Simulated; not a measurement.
**BaAs2Pd2: density, localisation and related maps**

Input file:

```
crystal:
  lattice:
    - [-2.2613265342, 2.2613265342, 5.3114930052]
    - [2.2613265342, -2.2613265342, 5.3114930052]
    - [2.2613265342, 2.2613265342, -5.3114930052]
  atoms:
    - { symbol: Ba, position: [0.0, 0.0, 0.0] }
    - { symbol: As, position: [0.6308158388, 0.6308158388, 0.0] }
    - { symbol: As, position: [0.3691841612, 0.3691841612, 0.0] }
    - { symbol: Pd, position: [0.25, 0.75, 0.5] }
    - { symbol: Pd, position: [0.75, 0.25, 0.5] }
basis:
  ecutwfc: 420
kpoints:
  mp_grid: { grid: [12, 12, 12] }
  band_path:
    path:
      - [[0.0, 0.0, 0.0], [0.0, 0.0, 0.5], [0.25, 0.25, 0.25], [0.0, 0.5, 0.0], [0.0, 0.0, 0.0], [0.5, 0.5, -0.5], [0.2953141, 0.7046859, -0.2953141]]
      - [[-0.2953141, 0.2953141, 0.2953141], [0.0, 0.0, 0.0]]
      - [[0.0, 0.0, 0.5], [-0.0906282, 0.0906282, 0.5]]
      - [[0.5, 0.5, -0.0906282], [0.5, 0.5, -0.5]]
    npoints: 14
hamiltonian:
  xc: lda
scf:
  occupations: { method: gaussian, width: 0.1 }
  n_extra_bands: 12
output:
  forces: true
  stress: true
  eigenvalues: true
  populations: true
  dos: { projected: true, de: 0.02, nscf_kmesh: { grid: [18, 18, 18] } }
  bader: true
  write_density: true
  write_potential: true
  elf: true
  volumetric_format: npy
```

Run with:

```sh
dft run input.yaml --threads 2 --pin off --max-ram 5120MiB --backend cpu --events-out ev --progress --plain --runs-dir out
```

Below, planes, directions and counts refer to the conventional cell (a = 4.52 Å, b = 4.52 Å, c = 10.62 Å, α = 90.00°, β = 90.00°, γ = 90.00°).

Space group I4/mmm; a structure from a database of computed crystals, not necessarily the ambient phase; not relaxed (largest force 0.4 eV/Å); computed pressure about −7 GPa in this cell.

Computed with DFT LDA, scalar-relativistic, plane waves, PAW.

Core electrons are frozen (PAW), and the valence fields are smoothed inside the atomic spheres.

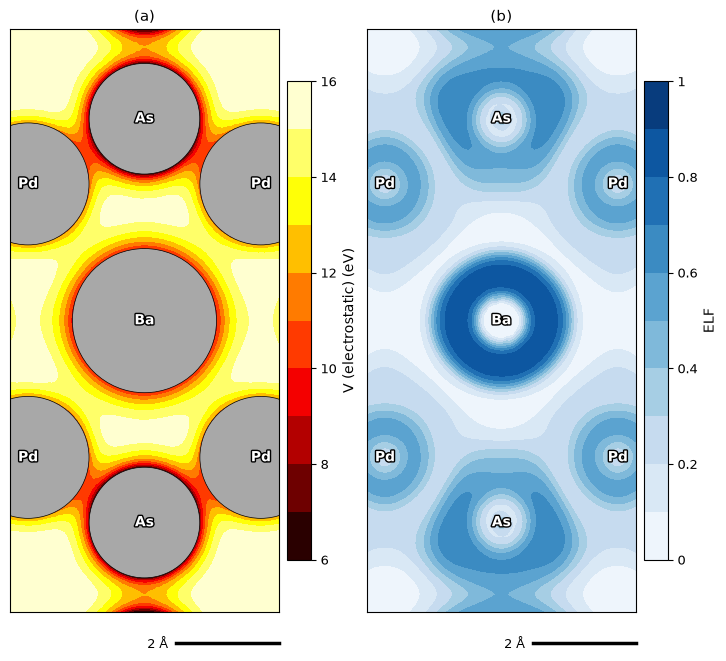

Figure 1. (a) electrostatic potential (local pseudopotential plus Hartree) felt by an electron; (b) electron localisation function on the (100) plane of the conventional cell. Grey discs cover the atomic cores in the potential map.

What do the fields say about this system?

The section cuts through Ba, As and Pd sites. As–Pd (2.59 Å): the ELF is about 0.35 at the midpoint. Ba–Pd (3.49 Å): the ELF is about 0.10 at the midpoint; no localised pair shows between them. Ba–As (3.92 Å): the ELF is about 0.05 at the midpoint (no shared electron pair shows on this line). The features right at Ba and Pd lie inside the PAW spheres, where the map follows smoothed inner orbitals and isn't to be read closely. Outside the cores the potential energy rises away from the atoms and is highest about 1.9 Å from the nearest atoms; its zero is arbitrary.

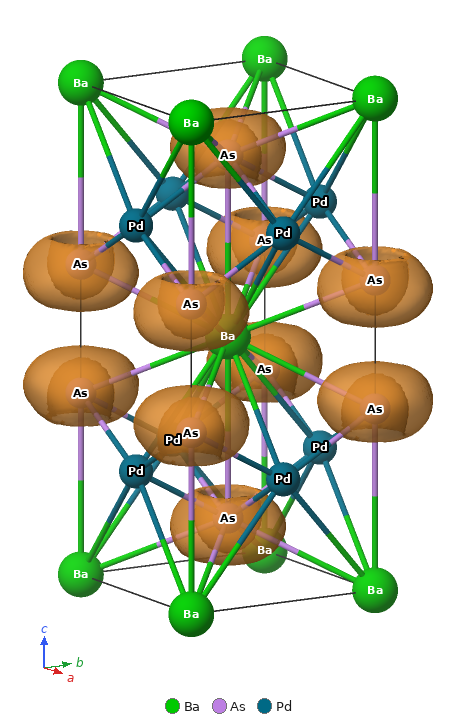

Figure 2. Isosurface of the ELF at 0.6 (orange), seen at an oblique angle. Core shells and regions of very low density are left out. Sticks mark near contacts.

What do the ELF domains correspond to?

At this value the surface marks out four regions wrapped around As (the valence shell of each), counted in one cell of 10 atoms. Any copies at cell faces, edges or corners count once. Along the contacts the grid gives the following. Ba–As (3.49 Å): the ELF is about 0.10 at the midpoint; no localised pair shows between them.

What Bader charges does the calculation give?

Electrons move from Ba towards As and Pd. Bader charges: Ba +1.23, As −0.27 and Pd −0.34 e.

Metal or insulator at this level of theory?

It has no gap at the Fermi level at this level of theory.

Time and hardware: the LDA single point behind this (5 atoms in its input) needed 98 s (wall time) on 2 threads of Arm Neoverse V2, with a peak memory of 1.5 GiB. The host was shared, so the time is rough. The program was a development build.
